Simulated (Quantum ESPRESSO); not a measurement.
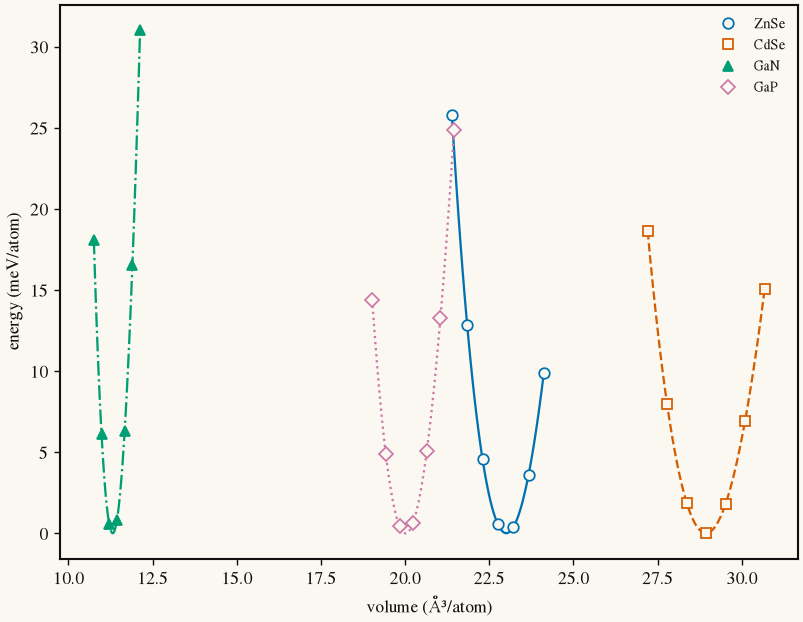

The figure shows the energy against volume, with one curve for each compound, for CdSe, GaN, GaP and ZnSe (all in space group F-43m (No. 216)).

Method: plane-wave DFT, no spin polarisation; energies at scaled volumes of the given cell, shape and fractions fixed, counted from the fit's minimum, third-order Birch-Murnaghan fit (Quantum ESPRESSO 7.5). Level: r2SCAN.

occupations Fermi–Dirac; smearing width 0.05 eV; potentials SG15 PBE 1.2.

Settings that differ: ZnSe: density cutoff 3810 eV, wave cutoff 952 eV, k mesh 6×6×6; CdSe: density cutoff 3810 eV, wave cutoff 952 eV, k mesh 5×5×5; GaN: density cutoff 4790 eV, wave cutoff 1200 eV, k mesh 8×8×8; GaP: density cutoff 4790 eV, wave cutoff 1200 eV, k mesh 6×6×6.

### Order the curves by fitted equilibrium volume, smallest first.

GaN 11.318, GaP 20.017, ZnSe 23.007, CdSe 28.937 Å³/atom.

### Order the curves by fitted bulk modulus, smallest first.

CdSe 51.3, ZnSe 63.9, GaP 86.6, GaN 191.5 GPa.

Caveats: potentials made for another functional.

Time and hardware: 4 timed runs behind this (r2SCAN equation of state; inputs of 2 atoms) needed 5.1 to 24 min of wall time each, on 4 MPI ranks of various AMD EPYC, Arm Neoverse and Intel Xeon processors. Launch command of the longest: `OMP_NUM_THREADS=1 mpirun -n 4 pw.x -nk 4 -in pw.in > pw.out`. The hosts were shared with other jobs, which can slow a run.
